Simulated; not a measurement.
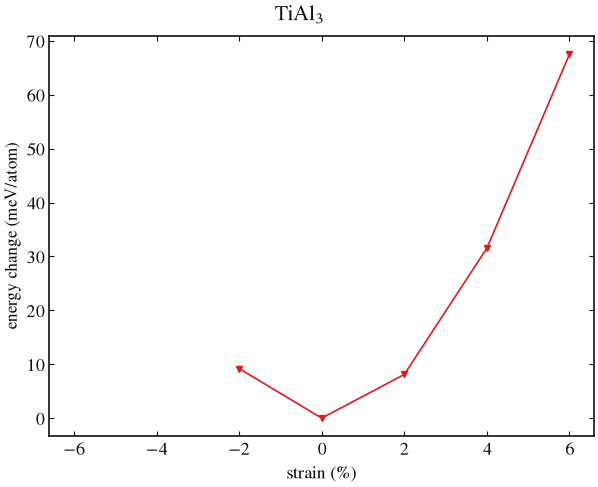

The plot gives the computed energy change against strain for TiAl₃, space group Pm-3m (No. 221).

The given structure:
```
CELL_PARAMETERS angstrom
3.95567 0.00000 0.00000
0.00000 3.95567 0.00000
0.00000 0.00000 3.95567
ATOMIC_POSITIONS crystal
Ti 0.00000 0.00000 0.00000
Al 0.50000 0.50000 0.00000
Al 0.50000 0.00000 0.50000
Al 0.00000 0.50000 0.50000
```

Computed with an electronic-structure code: energy, stress and cell of a relaxed crystal along a series of strains, atoms and what the cell freedom names relaxed within the symmetry; plane waves with PAW datasets, Γ-centred k mesh; energies extrapolated to zero smearing. Level: r2SCAN, no spin polarisation.

```json
{"setting": "wave cutoff", "value": "500 eV"}
{"setting": "k mesh", "value": "14×14×14"}
{"setting": "occupations", "value": "Gaussian"}
{"setting": "smearing width", "value": "0.1 eV"}
{"setting": "strain kind", "value": "biaxial in the ab plane"}
{"setting": "cell freedom", "value": "length and tilt of c free"}
```

The points at strain −6 % and −4 % are left out of the plot. What values does the calculation give there?

```
strain (%)  energy change (meV/atom)
        -6                     91.90
        -4                     38.76
```

Wall time of the runs with 4 atoms in the input: r2SCAN single point, 4.8 s; r2SCAN cell relaxation (6 runs), 34 to 41 s each. They ran on one thread of AMD EPYC 9R45 (Zen 5). This isn't a like-for-like benchmark. The hosts were shared, so the times are rough. The program was a development build.
